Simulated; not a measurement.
System: Bi₂Pd, space group I4/mmm (No. 139).

The given structure:
```xyz
6
Lattice="3.3827 0.0000 0.0000 0.0000 3.3827 0.0000 0.0000 0.0000 13.2328" Properties=species:S:1:pos:R:3 pbc="T T T"
Bi    0.0000    0.0000    4.8576
Bi    1.6913    1.6913    1.7588
Bi    1.6913    1.6913   11.4740
Bi    0.0000    0.0000    8.3751
Pd    0.0000    0.0000    0.0000
Pd    1.6913    1.6913    6.6164
```

How it was computed, with an electronic-structure code: energy, stress and cell of a relaxed crystal along a series of strains, atoms and what the cell freedom names relaxed within the symmetry; plane waves with PAW datasets, Γ-centred k mesh; energies extrapolated to zero smearing. Level: r2SCAN, no spin polarisation.

wave cutoff 500 eV; k mesh 10×10×4; occupations Gaussian; smearing width 0.1 eV; strain kind biaxial in the ab plane; cell freedom length and tilt of c free.

Describe the result: the energy change and volume change against strain. The strain takes the values −3.0, −1.5, 0.0, 1.5, 3.0 %.

The energy rises on both sides of the starting structure, which is therefore the lowest of these points. The energy change is 15.12 meV/atom at strain −3.0 % and 11.17 meV/atom at 3.0 %; the lowest computed point is at strain 0.0 % (0.00 meV/atom), and no other minimum shows among the points. The volume change rises from −2.38 % at strain −3.0 % to 1.94 % at 3.0 %. The solid is metallic at every point.

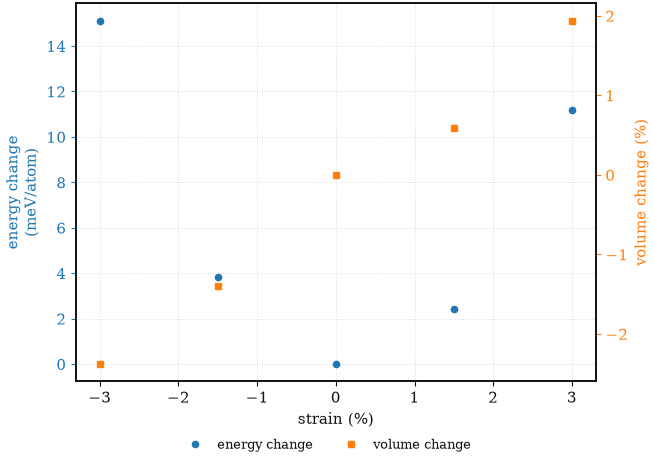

Note: given cell holds a small stress on this mesh.

Wall times with 6 atoms in the input: r2SCAN single point, 60 s on one thread of Arm Neoverse V2; r2SCAN cell relaxation (4 runs), 3.9 to 7.1 min each on one thread of virtual AMD Turin (Zen 5). Launch command: `dft run input.yaml --threads 1 --pin off --max-ram 2560MiB --backend cpu --events-out ev --progress --plain --runs-dir out`. This isn't a like-for-like benchmark. The hosts were shared with other jobs. The program was a development build.
